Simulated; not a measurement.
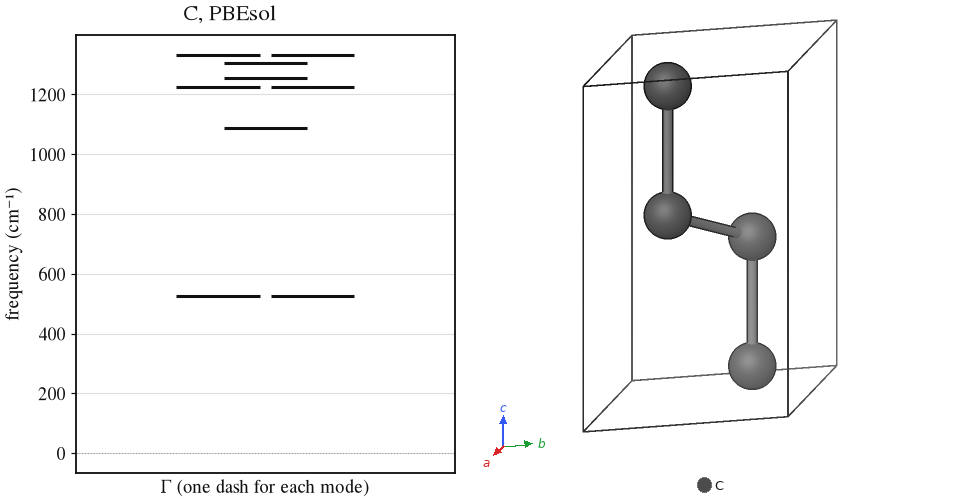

Plotted: zone-centre optical phonon frequencies (the three acoustic modes are left out) for C, space group P6_3/mmc (No. 194). The conventional cell is drawn beside the plot.

Structure:
```
CELL_PARAMETERS angstrom
2.48443 0.00000 0.00000
-1.24221 2.15158 0.00000
0.00000 0.00000 4.13742
ATOMIC_POSITIONS crystal
C 0.33333 0.66667 0.06287
C 0.66667 0.33333 0.56287
C 0.33333 0.66667 0.43713
C 0.66667 0.33333 0.93713
```

Calculation: infrared-active and silent optical phonons at the zone centre of an insulator with atoms at rest in the given cell, intensity summed over the level, zero macroscopic field, imaginary frequencies are negative; PAW. Level: PBEsol, no spin polarisation.

wave cutoff 420 eV; k mesh 12×12×6; occupations fixed; pressure 8 GPa.

### Are there unstable modes?

No frequency is imaginary, so the structure is stable to these displacements (zone-boundary modes weren't tested here).

### Where does the highest mode lie?

The highest mode lies at 1332.8 cm⁻¹.

Limits of the calculation: response not fully shown to be converged on the k mesh.

The computed values:

```
frequency (cm⁻¹)  degeneracy
           524.5           2
          1088.8           1
          1224.4           2
          1254.8           1
          1303.9           1
          1332.8           2
```

The PBEsol phonon run behind this took 32 s on one thread of Intel Xeon 6975P-C (Granite Rapids), with a peak memory of 0.63 GiB. The command was `dft run input.yaml --threads 1 --pin off --max-ram 3072MiB --backend cpu --events-out ev --progress --plain --runs-dir out`. The host was shared, so the time is rough. The program was a development build.
